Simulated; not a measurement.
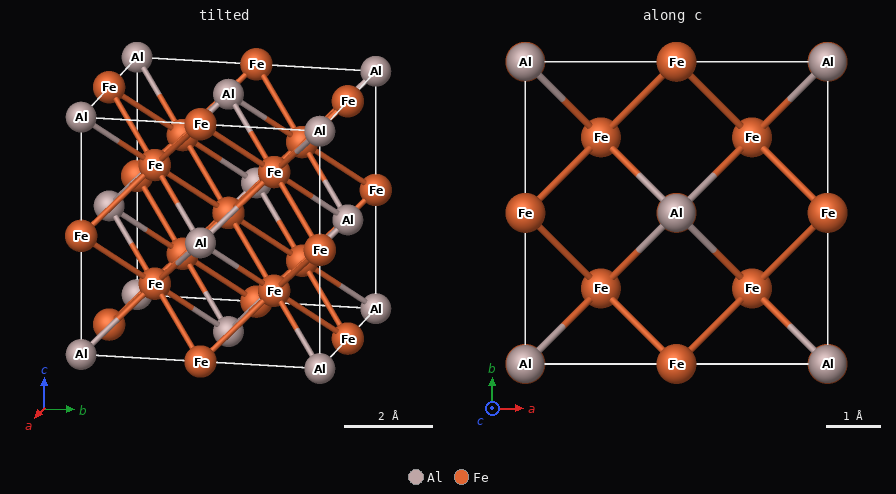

Ball-and-stick representation of a periodic structure, projected slightly off an axis and along the c axis. The frame is the conventional unit cell; atoms at its boundary are shown with their periodic copies.

Size of the cell: a = 5.60 Å, b = 5.60 Å, c = 5.60 Å, α = 90.00°, β = 90.00°, γ = 90.00°.

Determine the stoichiometry.

AlFe3. The cell holds 4 Al, 12 Fe, counting shared atoms by their share.

To which lattice type does it belong?

Face-centred cubic.

What space-group symmetry does the structure have?

Fm-3m (No. 225), with Al on 4a, Fe on 4b and Fe on 8c.

Origin of the cell: a structure listed in the Materials Project. The cell was then strained or its atoms displaced on purpose. It was the input of a calculation with the program.

At this level of theory the cell isn't at rest (compressed, at 6 GPa), so its distances can differ from those at equilibrium, the more so the softer the solid.

A run of the PBEsol single point behind this (4 atoms in its input) took 53 s of wall time on one thread of AMD EPYC (Zen 3), with a peak memory of 0.52 GiB. The host was shared with other jobs. The program was a development build.
